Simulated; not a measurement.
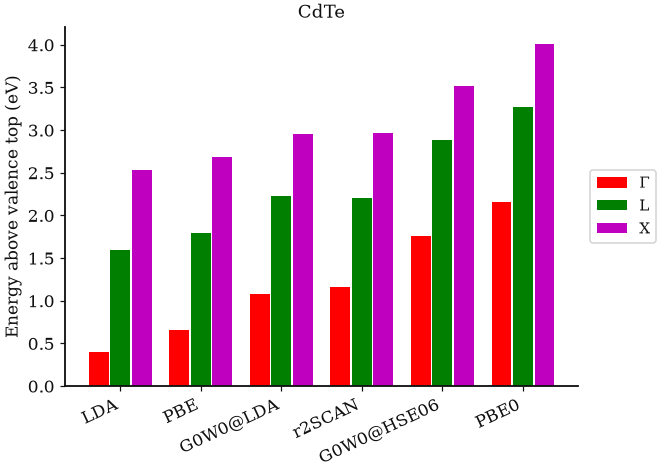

Lowest conduction level at each named k point, counted from the valence-band top at Γ, by several methods on one cell of zincblende CdTe, space group F-43m, 2 atoms in the primitive cell, relaxed with r2SCAN; cubic a = 6.560 Å. All runs are without spin-orbit coupling and carry no moments.

Question: How do the methods rank at Γ?

Answer: From low to high: LDA 0.40, PBE 0.66, G0W0@LDA 1.08, r2SCAN 1.16, G0W0@HSE06 1.76, PBE0 2.16 eV. Too close to rank are G0W0@LDA against r2SCAN (different meshes and cutoffs).

Question: Do the methods agree on which of these conduction levels is lowest?

Answer: Yes: all put it at Γ.

| method | program | Γ (eV) | L (eV) | X (eV) |
| --- | --- | --- | --- | --- |
| LDA | unnamed code | 0.40 | 1.60 | 2.53 |
| PBE | unnamed code | 0.66 | 1.79 | 2.68 |
| G0W0@LDA | unnamed code | 1.08 | 2.23 | 2.96 |
| r2SCAN | unnamed code | 1.16 | 2.20 | 2.97 |
| G0W0@HSE06 | unnamed code | 1.76 | 2.88 | 3.52 |
| PBE0 | unnamed code | 2.16 | 3.27 | 4.01 |

Settings. LDA: built-in PAW set, 6×6×6 k mesh, 420 eV cutoff, fixed occupations. PBE: built-in PAW set, 6×6×6 k mesh, 420 eV cutoff, Fermi-Dirac smearing of 0.02 eV. G0W0@LDA: LDA, built-in PAW set, 4×4×4 k mesh, 420 eV cutoff, fixed occupations, G0W0 with empty bands 265, screening cutoff 140 eV and frequency treatment contour deformation. r2SCAN: built-in PAW set, 6×6×6 k mesh, 500 eV cutoff, fixed occupations. G0W0@HSE06: HSE06, built-in PAW set, 4×4×4 k mesh, 420 eV cutoff, fixed occupations, G0W0 with empty bands 386, screening cutoff 180 eV and frequency treatment contour deformation. PBE0: built-in PAW set, 4×4×4 k mesh, 420 eV cutoff, fixed occupations.

These are six of the 12 methods that were run on this cell. Spin-orbit coupling is left out, which matters for Te. LDA, G0W0@LDA, r2SCAN, G0W0@HSE06 and PBE0: the PAW data sets were made with another functional. LDA, GGA and most meta-GGA functionals understate gaps. G0W0@LDA and G0W0@HSE06: the filled d shell of Cd makes GW gaps converge slowly, so they lie under their value at the basis limit. G0W0@LDA and G0W0@HSE06: the k mesh is thin for GW. G0W0@LDA: the GW screening of so narrow a gap isn't settled on this k mesh. PBE0: the k mesh is thin for exact exchange. The GW runs differ in bands or cutoffs. The GW values are at finite bands, cutoffs and mesh, short of the basis limit.

Time and hardware: 6 timed runs behind this (inputs of 2 atoms) needed 0.6 s to 2.4 min of wall time each (median 16 s), on 2 to 4 threads of various AMD EPYC, Arm Neoverse and Intel Xeon processors, plus one NVIDIA H100 GPU for one of the runs. For example: PBE single point, 0.6 s on 4 threads; r2SCAN single point, 1.3 s on 4 threads; LDA single point, 1.9 s on 2 threads; PBE0 single point, 29 s on 2 threads. Launch command of the longest: `dft run input.yaml --threads 2 --pin off --max-ram 3686MiB --backend cpu --events-out ev --progress --plain --runs-dir out`. This isn't a like-for-like benchmark. The hosts were shared with other jobs. The program was a development build.
